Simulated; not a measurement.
Single-point calculation of SnP

- system: SnP (I4mm, 2 atoms in the cell)
- method: DFT, PBE, plane waves, PAW, no spin polarisation

The structure derives from an entry of the Crystallography Open Database. Figures and captions count atoms from 1; the log counts them from 0 in places.

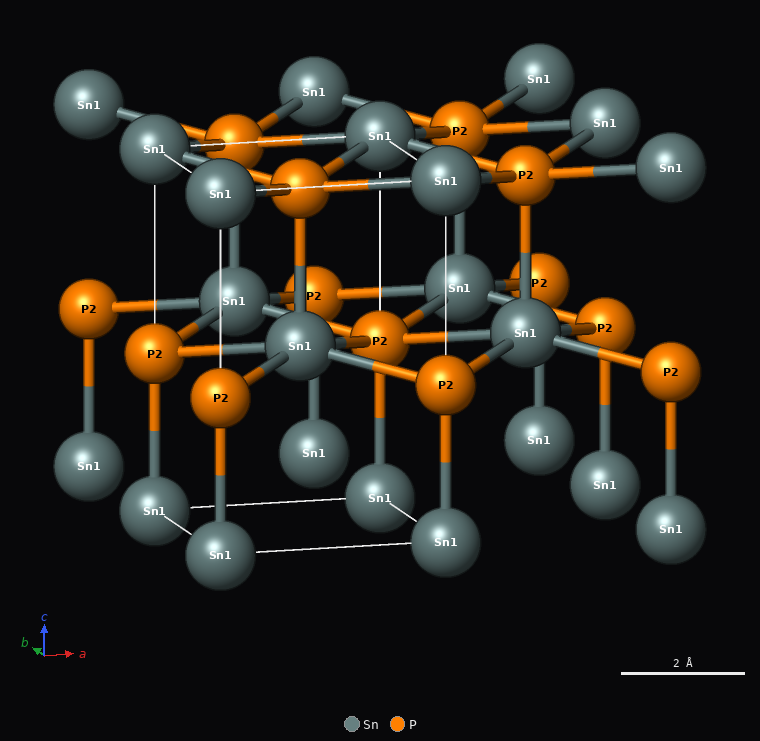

Figure 1. The structure (ball-and-stick view of the cell 2 times as large as that of the calculation, set on its symmetry axes, repeated 2 × 2 × 1, seen slightly off an axis; atoms are numbered from 1 in the order of the input). An atom can appear more than once, as a periodic image. Near neighbours in the periodic cell (some may lie outside the picture): Sn has 5 P at 2.61 to 2.73 Å; P has 5 Sn at 2.61 to 2.73 Å.

## Input
```yaml
crystal:
  lattice:
    - [-1.90887335058, 1.90887335058, 3.002238761602]
    - [1.90887335058, -1.90887335058, 3.002238761602]
    - [1.90887335058, 1.90887335058, -3.002238761602]
  atoms:
    - { symbol: Sn, position: [-0.003524274569936, -0.003524274569936, -1.071622355152e-18] }
    - { symbol: P, position: [0.4315242745699, 0.4315242745699, 1.780212383504e-18] }
basis:
  ecutwfc: 420
  ecutrho_ratio: 4
kpoints:
  mp_grid: { grid: [8, 8, 8] }
hamiltonian:
  xc: pbe
scf:
  occupations: { method: gaussian, width: 0.05 }
  mixing: { algorithm: msr1, beta: 0.5 }
output:
  forces: true
  stress: true
```

Hardware: 4 threads of Arm Neoverse V2, 24 GiB of memory available, shared host.

Run as:
```bash
dft run input.yaml --threads 4 --pin off --max-ram 8192MiB --backend cpu --events-out ev --progress --plain --runs-dir out
```

## Log
```
Engine: dft, aarch64-unknown-linux-gnu
Pseudopotentials: kind: paw
Pseudopotential: Sn, paw, valence charge 14, recommended cutoff 420 eV (normal), Sn.paw
Pseudopotential: P, paw, valence charge 5, recommended cutoff 420 eV (normal), P.paw
Functional definition: PBE
  parameter kappa = 0.804
  parameter beta = 0.06672455060314922
  exchange = pbe_x(kappa = kappa, mu = beta*pi^2/3)
  correlation = pbe_c(beta = beta)
Crystal: 2 atoms, lattice volume = 43.758 Å³
Basis set: ecut = 420 eV, 871 PW (Γ), exchange–correlation on 54×54×54 points (8 copies of the dense FFT grid, shifted against one another)
Bands: 14, of which v1, the nominal top of the filled ones, is band 10 counted from 1 (9 counted from 0)
Symmetry: 8 space group operations
Space group: I4mm (ITA 107), of the structure as read, at distance tolerance 3.5e-5 Å
k-points: 59 of 512 (time reversal used)
Non-local potential: Sn, projectors of the file, l = 0: 2, l = 1: 2, l = 2: 2, l = 3: 2
Non-local potential: P, projectors of the file, l = 0: 2, l = 1: 2, l = 2: 2
PAW form: soft (Blöchl's): semilocal exchange-correlation on the pseudo side does not see the compensation charge
PAW one-centre angular grid: Sn, 590 points (default); XC on 64 Gauss nodes
PAW one-centre angular grid: P, 110 points (default); XC on 64 Gauss nodes
Initial density: superposition of atomic densities (neutral atoms: chi_scale 0, normalization atom), corrected by the library's trained network
Initial wavefunctions: pseudopotential atomic-orbital guess
Functional: x = pbe(κ = 0.804, μ = 0.2195149727645171), c = pbe(β = 0.06672455060314922)
SCF iter   1: F=—  HF=-6779.903285 eV  |F-HF|=—  |Δ(HF+E_count)|=         —  Δρ=1.69e-3  dr2=8.17e-4  ethr=1.77e-3  ⟨swp⟩=6.4  Hψ=5285  notcnv=0
preconditioner: auto → none  [insulator: Δε(μ)=0.099 eV  Ē_g=18.432 eV  σ=0.050 eV  W_gap=0.55  n_scr=14 (ndim 8)  ℏωp=24.5 eV  f_vac=0.000  D(μ)=0.50/eV (n_scr^D=0)  ε∞_Penn≈2.8]
SCF iter   2: F=—  HF=-6779.902786 eV  |F-HF|=—  |Δ(HF+E_count)|=   4.99e-4  Δρ=8.31e-4  dr2=1.94e-4  ethr=4.30e-6  ⟨swp⟩=2.5  Hψ=2008  notcnv=0  defer=3
SCF iter   3: F=—  HF=-6779.902768 eV  |F-HF|=—  |Δ(HF+E_count)|=   1.72e-5  Δρ=3.42e-4  dr2=3.15e-5  ethr=1.02e-6  ⟨swp⟩=2.2  Hψ=1334  notcnv=0  defer=3
SCF iter   4: F=—  HF=-6779.902790 eV  |F-HF|=—  |Δ(HF+E_count)|=   2.17e-5  Δρ=1.20e-4  dr2=4.49e-6  ethr=1.66e-7  ⟨swp⟩=3.0  Hψ=1421  notcnv=0  defer=3
SCF iter   5: F=—  HF=-6779.902788 eV  |F-HF|=—  |Δ(HF+E_count)|=   1.98e-6  Δρ=5.20e-5  dr2=7.39e-7  ethr=2.36e-8  ⟨swp⟩=2.8  Hψ=1423  notcnv=0  defer=3
SCF iter   6: F=-6779.902788 eV  HF=-6779.902788 eV  |F-HF|=2.08e-9  |Δ(HF+E_count)|=   2.17e-7  Δρ=4.08e-6  dr2=5.66e-9  ethr=5.26e-10  ⟨swp⟩=4.1  Hψ=3699  notcnv=0
SCF 1 converged in 6 iterations: F = -6779.902788 eV  dr2 = 5.66e-9
  greatest PAW one-centre occupation: 0.992 electrons in one spin orbital (limit 2), on the Sn atom at site 0 (counted from 0), in its partial waves of l = 2
SCF converged after 6 iterations
Free energy (F): -6779.902788 eV
Harris-Foulkes:  -6779.902788 eV  (|F-HF|=2.08e-9)
Internal energy: -6779.902158 eV  (E = F + TS)
E sigma→0 (E₀):  -6779.902473 eV
Entropy (-TS):   -0.000630 eV (-0.315 meV/atom)
Fermi energy:    10.211179 eV
--- Per-component energies (eV) ---
  E_band       = -73.649176
  E_kinetic    = 257.011720
  E_local      = -978.950792  (includes V_loc(G=0)·N_el)
  E_nonlocal   = 2.024440
  E_hartree    = 583.687404
  E_xc         = -443.988996
  E_vxc        = -156.852435  (∫ρ·V_xc dr)
  E_paw        = -4706.652819  (= ΣΔE_a)
  E_vpaw       = -364.259989  (= ΣTr[D̂ρ^β])
  E_aug_tail   = 0.000002  (compensation charges beyond the density's cutoff)
  E_ewald      = -1493.033118
  E_smearing   = -0.000630  (= −TS)
  E_closure    = -0.000000  (closes the sum)
  Σ components = -6779.902788   (vs F -6779.902788, Δ=0.00e0)
--- Forces (eV/Å), atoms counted from 1 ---
  atom   1  Sn    -0.00000000     0.00000000     0.01373918
  atom   2  P      0.00000000    -0.00000000    -0.01373150
  max |Σ_I F_I| component: 7.67e-6 eV/Å
--- Stress (GPa, compression-positive) ---
        3.186104       0.000000      -0.000000
        0.000000       3.186104      -0.000000
       -0.000000       0.000000       3.356363
  P = ⅓ Tr σ = 3.2429 GPa (32.429 kbar)
```

## Summary

| quantity | value |
| --- | --- |
| outcome | converged |
| space group (tolerance 0.01 Å) | I4mm (107) |
| electrons treated | 19 |
| free energy | −6779.9028 eV |
| Fermi energy | 10.211 eV |
| pressure | 3.24 GPa |
| largest force (length of the vector) | 0.014 eV/Å |
| wall time | 0.82 s (CPU time 2.9 s) |
| peak memory | 0.3 GiB |

Settings chosen away from the usual ones: scf.mixing.algorithm = "msr1", scf.mixing.beta = 0.5.
